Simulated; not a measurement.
The structure in question:

```yaml
crystal:
  lattice:
    - [4.18663, 0.00000, 0.00000]
    - [0.00000, 4.06483, 0.00000]
    - [0.00000, 0.00000, 4.06483]
  atoms:
    - { symbol: W, position: [0.00000, 0.00000, 0.00000] }
    - { symbol: W, position: [0.50000, 0.50000, 0.00000] }
    - { symbol: W, position: [0.50000, 0.00000, 0.50000] }
    - { symbol: W, position: [0.00000, 0.50000, 0.50000] }
```

### Say what kind of structure these coordinates give.

The element is tungsten. Strictly the space group is I4/mmm (No. 139, within 0.01 Å). It is a distorted form of a face-centred cubic structure, space group Fm-3m (No. 225) within 0.25 Å: face-centred cubic (Cu type). The cell holds four atoms. W bonds to twelve W in a cuboctahedral arrangement at 2.87 to 2.92 Å. The bonds build a three-dimensional framework.

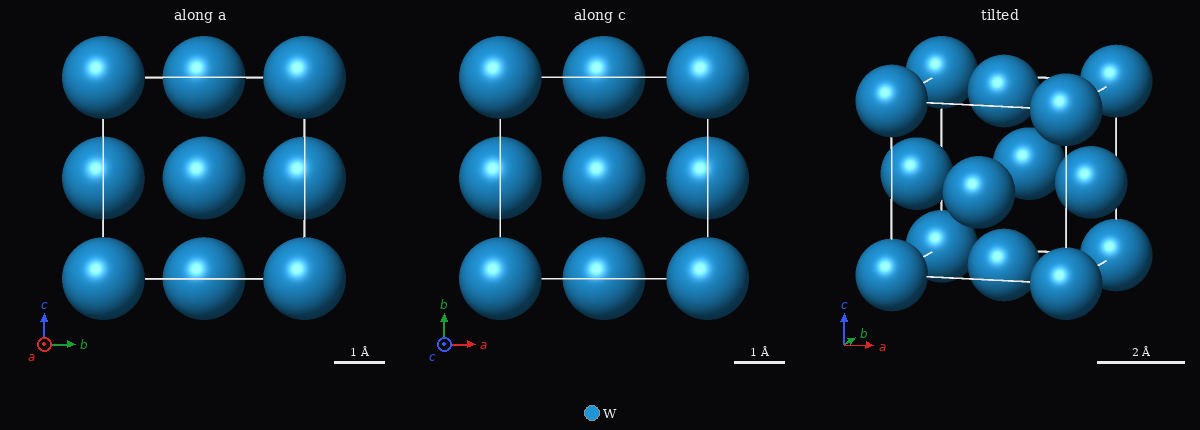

View along the a axis, along the c axis and slightly off an axis, drawn as a spheres-only model. The edges of the drawn cell (a repeat of the simulation cell) are marked. Colours: tungsten blue.

The starting point was a structure as deposited in the Crystallography Open Database. The cell was then strained or its atoms displaced on purpose. It was run through an electronic-structure code as a DFT input.

At this level of theory the cell isn't at rest (stretched, at -13 GPa), so its distances can differ from those at equilibrium, the more so the softer the solid.

Cost: the PBE single point behind this needed 4.9 s of wall time on one thread (processor not recorded). Command: `dft run input.yaml --threads 1 --pin off --max-ram 1331MiB --backend cpu --events-out ev --progress --plain --runs-dir out`. The program was a development build.
